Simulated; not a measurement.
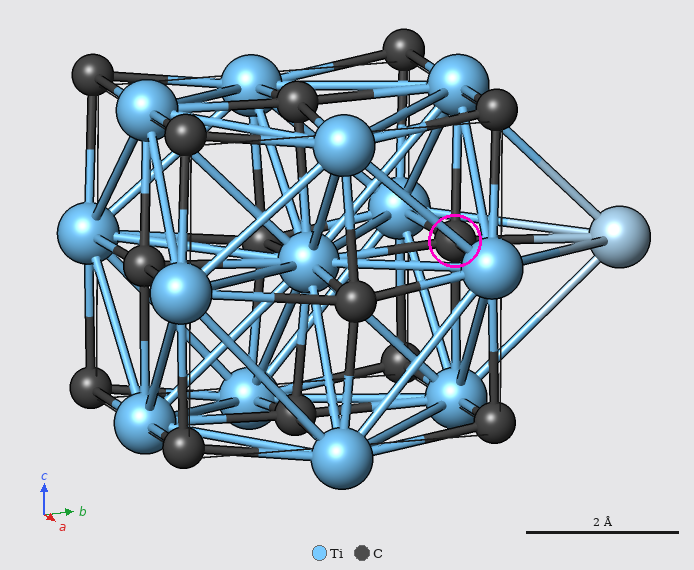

Shown here is a ball-and-stick view of the crystal, taken slightly off an axis. The unit cell is drawn as a box. The neighbours of the ringed atom that lie outside the box are added in fainter colours.

Cell dimensions are a = 4.545 Å, b = 4.287 Å, c = 4.209 Å, α = 88.62°, β = 88.66°, γ = 91.42°.

The bonds drawn are C–Ti up to 2.58 Å, Ti–Ti up to 3.33 Å (cut-off distances).

Question: Work out the formula from the picture.

Answer: TiC. The cell holds 4 Ti, 4 C, counting shared atoms by their share.

Question: Look at the ringed atom: what is it and what does it bond to?

Answer: It is a carbon atom, bonded to six Ti in a distorted octahedral arrangement at about 2.0 to 2.4 Å.

Question: Which symmetric structure lies closest to this one?

Answer: It is a distorted form of a face-centred cubic structure, space group Fm-3m (No. 225) within 0.60 Å: rock salt (NaCl type).

The structure was taken from a structure as deposited in the Crystallography Open Database. The cell was then strained or its atoms displaced on purpose. The program was used for an electronic-structure calculation on it.

At this level of theory the cell isn't at rest (force components up to 3.1 eV/Å), so its distances can differ from those at equilibrium, the more so the softer the solid.

The PBEsol single point behind this (8 atoms in its input) took 6.1 min (wall time) on one thread of Arm Neoverse V1, with a peak memory of 2 GiB. Launch command: `dft run input.yaml --threads 1 --pin off --max-ram 2560MiB --backend cpu --events-out ev --progress --plain --runs-dir out`. The host was shared, so the time is rough. The program was a development build.
